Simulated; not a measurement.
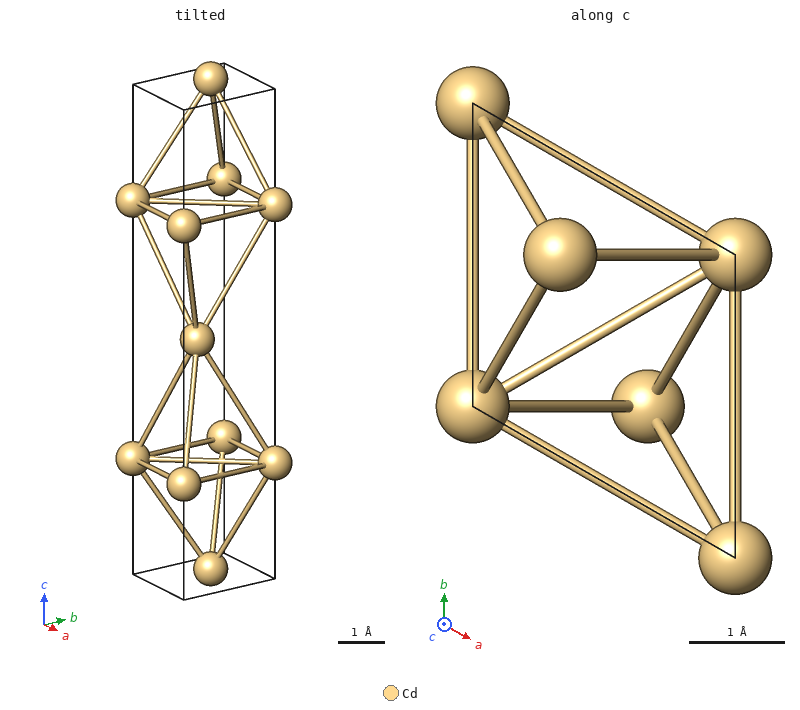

A ball-and-stick rendering, viewed slightly off an axis and along the c axis. The edges of the conventional unit cell are marked.

### What is the number of atoms per cell?

4 (cadmium), counting shared atoms by their share.

### What space-group symmetry does the structure have?

P-6m2 (No. 187), with Cd on 2g, Cd on 1c and Cd on 1f.

### What extended units do the bonds make?

The bonds build a three-dimensional framework.

The structure comes from a structure listed in the Materials Project. The cell was then strained or its atoms displaced on purpose. It was run through an electronic-structure code as a DFT input.

At this level of theory the cell isn't at rest (stretched, at -5 GPa), so its distances can differ from those at equilibrium, the more so the softer the solid.

The PBEsol single point behind this (4 atoms in its input) took 27 s (wall time) on one thread (processor not recorded). The program was a development build.
